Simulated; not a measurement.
# CaF2: a jump into a vacancy on the Ca sites, part 4 of 4

The task, for CaF2: estimate the barrier for vacancy migration on the Ca sites.

DFT PBE, scalar-relativistic, plane waves, PAW. The steps go on from the part before.

## Step 6: Half-way on the straight line, unrelaxed

Input file input.yaml:

```yaml
crystal:
  lattice:
    - [0.0, 5.5104366697, -5.5104366697]
    - [-5.5104366697, 0.0, -5.5104366697]
    - [-5.5104366697, 5.5104366697, 0.0]
  atoms:
    - { symbol: Ca, position: [-0.25, 1.0, 0.5] }
    - { symbol: Ca, position: [0.5, 0.5, 0.5] }
    - { symbol: Ca, position: [0.0, 0.5, 0.5] }
    - { symbol: Ca, position: [0.5, 0.0, 0.0] }
    - { symbol: Ca, position: [0.0, 1.0, 0.0] }
    - { symbol: Ca, position: [0.5, 0.5, 0.0] }
    - { symbol: Ca, position: [0.0, 0.5, 0.0] }
    - { symbol: F, position: [0.6290771166, 0.1369968827, 0.1048488841] }
    - { symbol: F, position: [0.1290771331, 0.1369968681, 0.1048488656] }
    - { symbol: F, position: [0.6289598597, 0.6210401247, 0.1210401247] }
    - { symbol: F, position: [0.1289598908, 0.6210401247, 0.1210401247] }
    - { symbol: F, position: [0.6128858575, 0.137114125, 0.637114125] }
    - { symbol: F, position: [0.1128858925, 0.137114125, 0.637114125] }
    - { symbol: F, position: [0.6290771166, 0.6048488841, 0.6369968827] }
    - { symbol: F, position: [0.1290771331, 0.6048488656, 0.6369968681] }
    - { symbol: F, position: [0.8709228669, 0.3951511344, 0.3630031319] }
    - { symbol: F, position: [0.3709228834, 0.3951511159, 0.3630031173] }
    - { symbol: F, position: [0.8871141075, 0.862885875, 0.362885875] }
    - { symbol: F, position: [0.3871141425, 0.862885875, 0.362885875] }
    - { symbol: F, position: [0.8710401092, 0.3789598753, 0.8789598753] }
    - { symbol: F, position: [0.3710401403, 0.3789598753, 0.8789598753] }
    - { symbol: F, position: [0.8709228669, 0.8630031319, 0.8951511344] }
    - { symbol: F, position: [0.3709228834, 0.8630031173, 0.8951511159] }
total_charge: -2
basis:
  ecutwfc: 420
kpoints:
  mp_grid: { grid: [4, 4, 4] }
hamiltonian:
  xc: pbe
scf:
  occupations: { method: gaussian, width: 0.05 }
output:
  forces: true
  stress: true
  eigenvalues: true
```

Command:

```console
$ dft run input.yaml --threads 4 --pin off --max-ram 9216MiB --backend cpu --events-out ev --progress --plain --runs-dir out
```

Log, cut to the lines that bear on the results:

```text
Warning: RAYON_NUM_THREADS=4 ignored (pool sized by the plan → 4); use --threads N
[...]
Pseudopotentials: kind: paw
Pseudopotential: Ca, paw, valence charge 10, recommended cutoff 420 eV (normal), Ca.paw
Pseudopotential: F, paw, valence charge 7, recommended cutoff 420 eV (normal), F.paw
Functional definition: PBE
[...]
Crystal: 23 atoms, lattice volume = 334.648 Å³
[...]
  atom   5  Ca     1.41201287    -1.02807206    -1.02807206
  atom   6  Ca     0.00000000    -0.15408026     0.15408026
  atom   7  Ca     0.00000000     0.15408026    -0.15408026
  atom   8  F     -0.01451324     0.45437092    -0.30454731
[...]
--- Stress (GPa, compression-positive) ---
       41.721614       0.000000      -0.000000
        0.000000      -3.673249       1.372260
       -0.000000       1.372260      -3.673249
  P = ⅓ Tr σ = 11.4584 GPa (114.584 kbar)
--- Band table (eV; the first three rows and the last of 18) ---
[...]
```

Wall time 17 s (4 threads of Arm Neoverse V1, shared host); peak memory 1.3 GiB.

## Step 7: A band between the two ends

The two relaxed ends go in as crystal.atoms and final_atoms; 3 inner images and the ends make 5 in all. The order of the saddle is not checked (order_check: false).

Input file input.yaml:

```yaml
crystal:
  lattice:
    - [0.0, 5.5104366697, -5.5104366697]
    - [-5.5104366697, 0.0, -5.5104366697]
    - [-5.5104366697, 5.5104366697, 0.0]
  atoms:
    - { symbol: Ca, position: [0.0, 1.0, 0.5] }
    - { symbol: Ca, position: [0.5, 0.5, 0.5] }
    - { symbol: Ca, position: [0.0, 0.5, 0.5] }
    - { symbol: Ca, position: [0.5, 0.0, 0.0] }
    - { symbol: Ca, position: [0.0, 1.0, 0.0] }
    - { symbol: Ca, position: [0.5, 0.5, 0.0] }
    - { symbol: Ca, position: [0.0, 0.5, 0.0] }
    - { symbol: F, position: [0.6371141163, 0.1371141163, 0.0886576512] }
    - { symbol: F, position: [0.1210401325, 0.1368796025, 0.1210401325] }
    - { symbol: F, position: [0.6368796025, 0.6210401325, 0.1210401325] }
    - { symbol: F, position: [0.1210401325, 0.6210401325, 0.1210401325] }
    - { symbol: F, position: [0.6371141163, 0.1371141163, 0.6371141163] }
    - { symbol: F, position: [0.0886576512, 0.1371141163, 0.6371141163] }
    - { symbol: F, position: [0.6371141163, 0.5886576512, 0.6371141163] }
    - { symbol: F, position: [0.1210401325, 0.6210401325, 0.6368796025] }
    - { symbol: F, position: [0.8789598675, 0.3789598675, 0.3631203975] }
    - { symbol: F, position: [0.3628858837, 0.4113423488, 0.3628858837] }
    - { symbol: F, position: [0.9113423488, 0.8628858837, 0.3628858837] }
    - { symbol: F, position: [0.3628858837, 0.8628858837, 0.3628858837] }
    - { symbol: F, position: [0.8789598675, 0.3789598675, 0.8789598675] }
    - { symbol: F, position: [0.3631203975, 0.3789598675, 0.8789598675] }
    - { symbol: F, position: [0.8789598675, 0.8631203975, 0.8789598675] }
    - { symbol: F, position: [0.3628858837, 0.8628858837, 0.9113423488] }
total_charge: -2
basis:
  ecutwfc: 420
kpoints:
  mp_grid: { grid: [4, 4, 4] }
hamiltonian:
  xc: pbe
scf:
  occupations: { method: gaussian, width: 0.05 }
output:
  forces: true
neb:
  images: 3
  f_tol: 0.05
  max_iterations: 60
  order_check: false
  final_atoms:
    - { symbol: Ca, position: [-0.5, 1.0, 0.5] }
    - { symbol: Ca, position: [0.5, 0.5, 0.5] }
    - { symbol: Ca, position: [0.0, 0.5, 0.5] }
    - { symbol: Ca, position: [0.5, 0.0, 0.0] }
    - { symbol: Ca, position: [0.0, 1.0, 0.0] }
    - { symbol: Ca, position: [0.5, 0.5, 0.0] }
    - { symbol: Ca, position: [0.0, 0.5, 0.0] }
    - { symbol: F, position: [0.621040117, 0.1368796491, 0.121040117] }
    - { symbol: F, position: [0.1371141338, 0.1371141338, 0.0886575987] }
    - { symbol: F, position: [0.621040117, 0.621040117, 0.121040117] }
    - { symbol: F, position: [0.1368796491, 0.621040117, 0.121040117] }
    - { symbol: F, position: [0.5886575987, 0.1371141338, 0.6371141338] }
    - { symbol: F, position: [0.1371141338, 0.1371141338, 0.6371141338] }
    - { symbol: F, position: [0.621040117, 0.621040117, 0.6368796491] }
    - { symbol: F, position: [0.1371141338, 0.5886575987, 0.6371141338] }
    - { symbol: F, position: [0.8628858662, 0.4113424013, 0.3628858662] }
    - { symbol: F, position: [0.378959883, 0.378959883, 0.3631203509] }
    - { symbol: F, position: [0.8628858662, 0.8628858662, 0.3628858662] }
    - { symbol: F, position: [0.4113424013, 0.8628858662, 0.3628858662] }
    - { symbol: F, position: [0.8631203509, 0.378959883, 0.878959883] }
    - { symbol: F, position: [0.378959883, 0.378959883, 0.878959883] }
    - { symbol: F, position: [0.8628858662, 0.8628858662, 0.9113424013] }
    - { symbol: F, position: [0.378959883, 0.8631203509, 0.878959883] }
  climbing: immediate
```

Command:

```console
$ dft run input.yaml --threads 4 --pin off --max-ram 9216MiB --backend cpu --events-out ev --progress --plain --runs-dir out
```

Log, cut to the lines that bear on the results:

```text
Warning: neb: disabling space-group detection — the band's intermediate images generally break the endpoint symmetry, so no spatial operation reduces the k-mesh or symmetrises the density, except that a semilocal band can use its path's symmetry ahead of convergence; time reversal is [...]
Warning: RAYON_NUM_THREADS=4 ignored (pool sized by the plan → 4); use --threads N
[...]
Pseudopotentials: kind: paw
Pseudopotential: Ca, paw, valence charge 10, recommended cutoff 420 eV (normal), Ca.paw
Pseudopotential: F, paw, valence charge 7, recommended cutoff 420 eV (normal), F.paw
[...]
k-points: 36 of 64 (time reversal used)
[...]
SCF iter   1: F=—  HF=-25684.526609 eV  |F-HF|=—  |Δ(HF+E_count)|=         —  Δρ=2.43e-2  dr2=1.35e0  ethr=1.77e-3  ⟨swp⟩=8.9  Hψ=20111  notcnv=0  defer=12
[...]
NSCF: frozen V_eff on 36 k-points
NEB image 4
[...]
NSCF: frozen V_eff on 36 k-points
NEB end point (image 0): max|allowed force component| = 1.128e-2 eV/Å (the criterion of neb.relax_end_points is 1.000e-2)
NEB end point (image 4): max|allowed force component| = 1.128e-2 eV/Å (the criterion of neb.relax_end_points is 1.000e-2)
NEB image 1
[...]
NEB image 2
[...]
NEB image 3
[...]
SCF iter   3: F=—  HF=-25679.862934 eV  |F-HF|=—  |Δ(HF+E_count)|=   1.27e-1  Δρ=3.66e-3  dr2=1.06e-1  ethr=1.95e-4  ⟨swp⟩=3.8  Hψ=8214  notcnv=0  defer=592
```

## Step 8: The output, continued: band between the two ends

The log, continued, cut to the lines that bear on the results:

```text
SCF iter   4: F=—  HF=-25679.817086 eV  |F-HF|=—  |Δ(HF+E_count)|=   4.58e-2  Δρ=1.46e-3  dr2=9.50e-3  ethr=5.74e-5  ⟨swp⟩=2.8  Hψ=7112  notcnv=0  defer=592
[...]
NEB iter   1: max|band force component| = 2.805e1 eV/Å  barrier→ = 14.1924 eV  barrier← = 14.1924 eV  CI = image 2  Δτ_max = 0.1957 Å  (48 SCF iters)
[...]
NEB iter   5: max|band force component| = 6.866e-1 eV/Å  barrier→ = 3.1391 eV  barrier← = 3.1391 eV  CI = image 2  Δτ_max = 0.0329 Å  (23 SCF iters)
[...]
NEB iter   6: max|band force component| = 1.291e-1 eV/Å  barrier→ = 3.1069 eV  barrier← = 3.1069 eV  CI = image 2  Δτ_max = 0.0082 Å  (20 SCF iters)
NEB image 1
[...]
SCF iter   3: F=—  HF=-25682.734882 eV  |F-HF|=—  |Δ(HF+E_count)|=   7.49e-4  Δρ=4.81e-5  dr2=4.86e-6  ethr=3.67e-8  ⟨swp⟩=2.0  Hψ=6783  notcnv=0
```

## Step 9: The log goes on: band between the two ends

Output, continued, cut to the lines that bear on the results:

```text
SCF iter   4: F=—  HF=-25682.734882 eV  |F-HF|=—  |Δ(HF+E_count)|=   3.22e-7  Δρ=2.13e-5  dr2=1.12e-6  ethr=2.64e-9  ⟨swp⟩=2.0  Hψ=6813  notcnv=0
[...]
NEB image 2
[...]
NEB image 3
[...]
SCF iter   5: F=-25682.734882 eV  HF=-25682.734882 eV  |F-HF|=1.76e-8  |Δ(HF+E_count)|=   1.19e-7  Δρ=4.52e-6  dr2=8.59e-8  ethr=5.43e-11  ⟨swp⟩=3.0  Hψ=15033  notcnv=0
[...]
NEB image 1
NSCF: frozen V_eff on 36 k-points
NEB image 3
[...]
    - { symbol: F, position: [0.37653063302418216, 0.8734693672977598, 0.37346935698788375] }
    - { symbol: F, position: [0.8766480874398525, 0.3733518936993493, 0.8733519229337867] }
    - { symbol: F, position: [0.35646586833798516, 0.39353410802691285, 0.8935341525604961] }
    - { symbol: F, position: [0.8527826217364927, 0.8703791027639138, 0.8808239607510515] }
    - { symbol: F, position: [0.3960143074604747, 0.8703791075553546, 0.8808239623892132] }
```

Wall time 21 min (4 threads of Arm Neoverse V1, shared host); peak memory 3.9 GiB.

## Step 10: The path

How the band settled:

| iteration | largest band force (eV/Å) | highest image (eV) |
| --- | --- | --- |
| 1 | 28.047 | 14.192 |
| 2 | 13.113 | 6.814 |
| 3 | 5.515 | 4.163 |
| 4 | 2.402 | 3.378 |
| 5 | 0.687 | 3.139 |
| 6 | 0.129 | 3.107 |
| 7 | 0.046 | 3.105 |

The final band; the path length counts the moves of all atoms, and energies start from image 0:

| image | path (Å) | energy (eV) | atom 1: x, y, z (Å) |
| --- | --- | --- | --- |
| 0 | 0.000 | 0.000 | -8.27, 2.76, -5.51 |
| 1 | 1.183 | 1.230 | -8.27, 2.14, -4.90 |
| 2 | 2.366 | 3.105 | -8.27, 1.38, -4.13 |
| 3 | 3.550 | 1.230 | -8.27, 0.61, -3.37 |
| 4 | 4.733 | 0.000 | -8.27, 0.00, -2.76 |

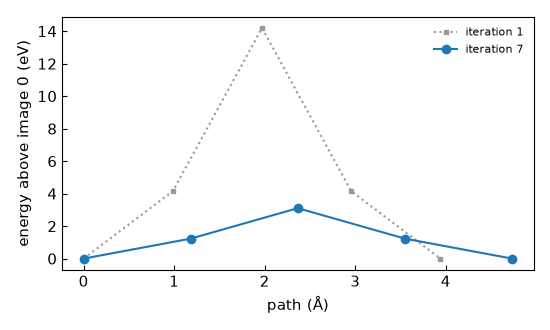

Energy along the first and the last band; lines join the images.

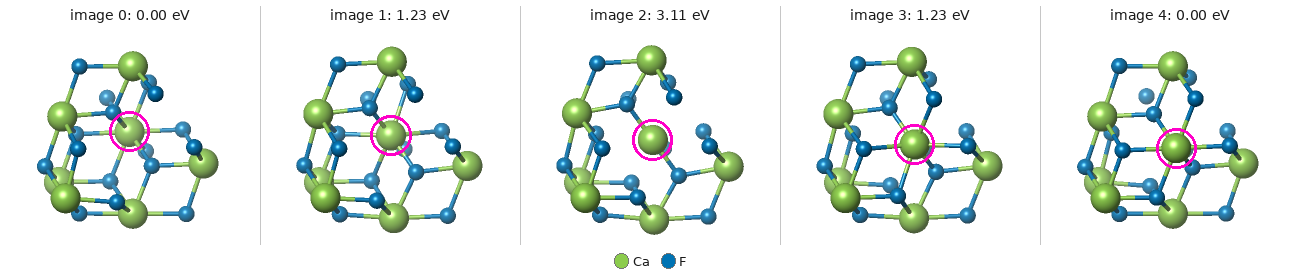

Images of the last band. Atom 1 is ringed. Each atom of the cell is drawn once, at one copy chosen for all pictures, so bonds across the cell's faces may be missing.

The highest image, positions (Å) and true forces (eV/Å):

```xyz
23
Lattice="0.000 5.510 -5.510 -5.510 0.000 -5.510 -5.510 5.510 0.000" Properties=species:S:1:pos:R:3:forces:R:3 pbc="T T T" image=2
Ca   -8.266    1.378   -4.133    0.000    0.000    0.000
Ca   -5.770    5.433   -5.587   -0.011   -0.030   -0.030
Ca   -5.251    2.832   -2.678    0.011    0.030    0.030
Ca   -0.259    2.832   -2.678   -0.011    0.030    0.030
Ca   -5.251   -0.077   -5.587    0.011   -0.030   -0.030
Ca   -2.755    2.810   -5.565    0.000   -0.020    0.020
Ca   -2.755   -0.055   -2.700    0.000    0.020   -0.020
F    -1.371    4.223   -4.281    0.003    0.020   -0.023
F    -1.371    1.230   -1.287    0.003   -0.023    0.020
F    -4.151    4.133   -6.888    0.001    0.000    0.000
F    -3.929    1.378   -4.133   -0.007    0.000    0.000
F    -4.784    6.888   -4.133    0.046    0.000    0.000
F    -4.150    4.133   -1.378   -0.021    0.000    0.000
F    -6.881    7.036   -6.978    0.003    0.023   -0.020
F    -6.881    4.042   -3.985    0.003   -0.020    0.023
F    -4.139    6.740   -6.798   -0.003   -0.023    0.020
F    -4.139    4.223   -4.281   -0.003    0.020   -0.023
F    -6.237    6.888   -9.643   -0.046    0.000    0.000
F    -6.871    4.133   -6.888    0.021    0.000    0.000
F    -6.870    9.643   -6.888   -0.001    0.000    0.000
F    -7.092    6.888   -4.133    0.007    0.000    0.000
F    -9.650    9.553   -9.495   -0.003   -0.020    0.023
F    -9.650    7.036   -6.978   -0.003    0.023   -0.020
```

## Step 11: Results

The summary covers parts 1 to 4.

| quantity | value |
| --- | --- |
| half-way point above the relaxed vacancy | 3.10 eV |
| straight-line midpoint, unrelaxed | 14.19 eV |
| highest image above the first end | 3.105 eV |
| above the second end | 3.105 eV |
| second end above the first | 0.000 eV |
| iterations | 7 |

**Reading.** The half-way point lies 3.10 eV above the relaxed vacancy, with the atom 0.00 Å off the straight line; that is the barrier if the point is a first-order saddle. The barrier reads 3.11 eV, 120 times kT at 300 K. Both ends have the same energy, as equivalent structures must. That the top is a first-order saddle was not checked. A cell of 23 atoms lets the vacancy feel its images, and no correction for its charge of -2 is applied. Where forces pass 15 eV/Å atoms stand far too close, the PAW spheres overlap strongly and those numbers are rough.
